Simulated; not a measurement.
The coordinates of a crystal:

```cif
data_structure
_symmetry_space_group_name_H-M 'P a -3'
_symmetry_Int_Tables_number 205
_cell_length_a 12.6706
_cell_length_b 12.6706
_cell_length_c 12.6706
_cell_angle_alpha 90.000
_cell_angle_beta 90.000
_cell_angle_gamma 90.000
_cell_volume 2034.20
loop_
_atom_site_label
_atom_site_type_symbol
_atom_site_symmetry_multiplicity
_atom_site_Wyckoff_symbol
_atom_site_fract_x
_atom_site_fract_y
_atom_site_fract_z
_atom_site_occupancy
Hf1 Hf 8 c 0.13450 0.13450 0.13450 1
Br1 Br 24 d 0.97319 0.51762 0.25364 1
Br2 Br 8 c 0.24667 0.24667 0.24667 1
```

Interpret the file: composition, symmetry and coordination.

It has the composition HfBr4. The atoms follow space group Pa-3 (No. 205); the Bravais lattice is primitive cubic. The cell holds 40 atoms (8 Hf, 32 Br), Z = 8. The polyhedra are HfBr4 tetrahedra; they share no atoms with one another. Hf is linked to four Br in a tetrahedral arrangement at 2.46 Å. Br is linked to one Hf at 2.46 Å. The bonds build separate HfBr4 groups.

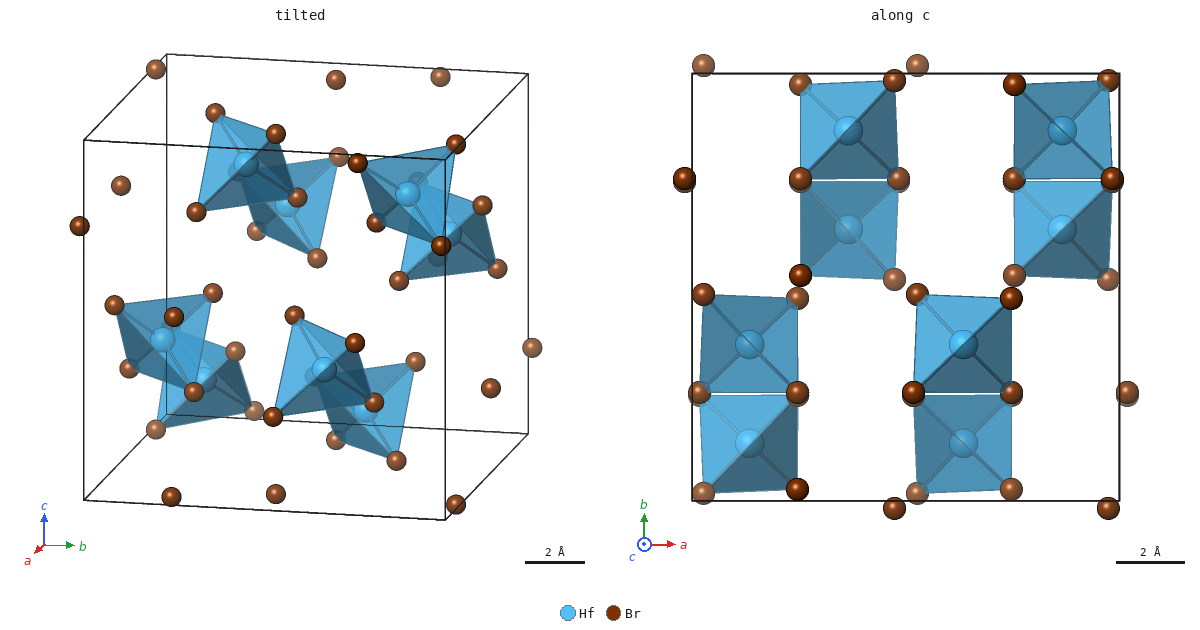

View slightly off an axis and along the c axis, drawn as a polyhedral model. Lines trace the edges of the conventional unit cell.

The model was built from a structure listed in the Materials Project. What is shown is the relaxed result from the program, DFT PBE, scalar-relativistic, plane waves, PAW.

Run time: the PBE cell relaxation behind this (40 atoms in its input) needed 70 s of wall time on 4 threads of Intel Xeon Platinum 8488C (Sapphire Rapids), with a peak memory of 8.4 GiB. Launch command: `dft run input.yaml --threads 4 --pin off --max-ram 10240MiB --backend cpu --events-out ev --progress --plain --runs-dir out`. The host was shared, so the time is rough. The program was a development build.
